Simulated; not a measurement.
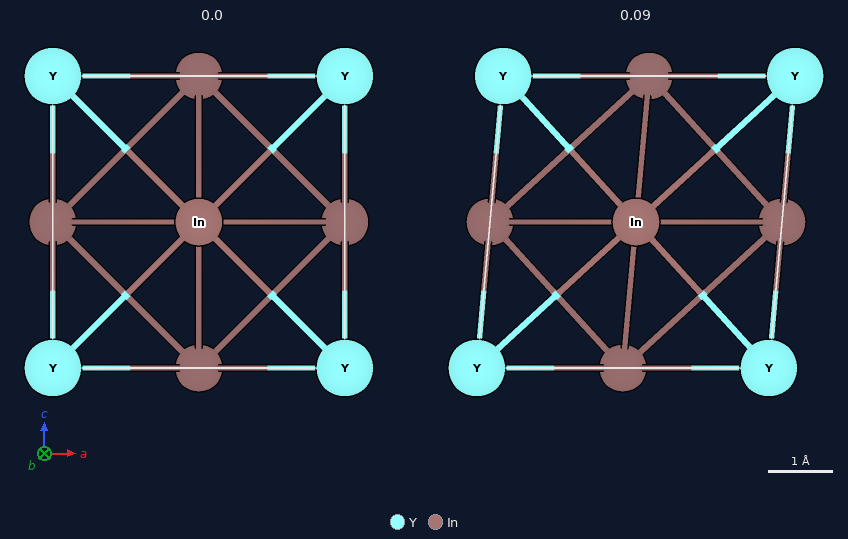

Solid YIn3 (set up in Pm-3m), under shear of c along a (cell held, atoms fixed by symmetry), with energies (extrapolated to zero smearing) counted from the relaxed crystal, which is the row at zero. The picture shows the first and the last member. The picture is a ball-and-stick view of the cell of the calculation, seen along the b axis.

Computed with an electronic-structure code: DFT PBEsol, scalar-relativistic, plane waves, PAW. Set-up: plane-wave cutoff 420 eV; k-point mesh 12 × 12 × 12; occupations gaussian; smearing width 0.1 eV; no spin polarisation.

```csv
strain,energy (meV/atom),a (Å),c (Å)
0.0,0.00,4.565,4.565
0.015,0.59,4.565,4.565
0.03,2.33,4.565,4.567
0.045,?,?,?
0.06,9.12,4.565,4.573
0.09,19.81,4.565,4.583
```

Q: Fill in the missing row.

A: A parabola through three neighbouring rows (0.015, 0.03, 0.06) gives, with Lagrange weights, (−0.3333)(0.59) + (1.0000)(2.33) + (0.3333)(9.12) = 5.17 meV/atom. The calculation gives 5.18 meV/atom (a = 4.565 Å, c = 4.569 Å). The estimate is 0.01 meV/atom too low. From the first member to the last: In–In 3.228 → 3.376 Å, In–Y 3.228 → 3.376 Å, In–In 3.228 → 3.086 Å.

The whole series:

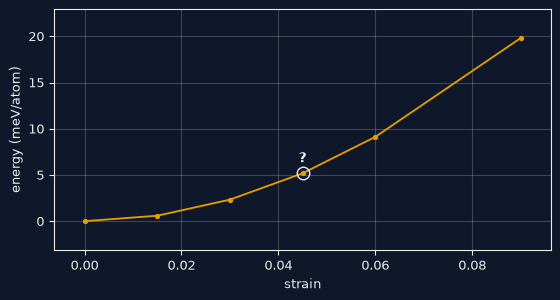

Whether another phase lies lower wasn't checked.

Time and hardware: 6 of the runs behind this (PBEsol single point; inputs of 4 atoms) took 11 to 82 s of wall time each (median 64 s), on one thread of Intel Xeon Platinum 8259CL (Skylake/Cascade Lake). Launch command: `dft run input.yaml --threads 1 --pin off --max-ram 2560MiB --backend cpu --events-out ev --progress --plain --runs-dir out`. The hosts were shared with other jobs. The program was a development build.
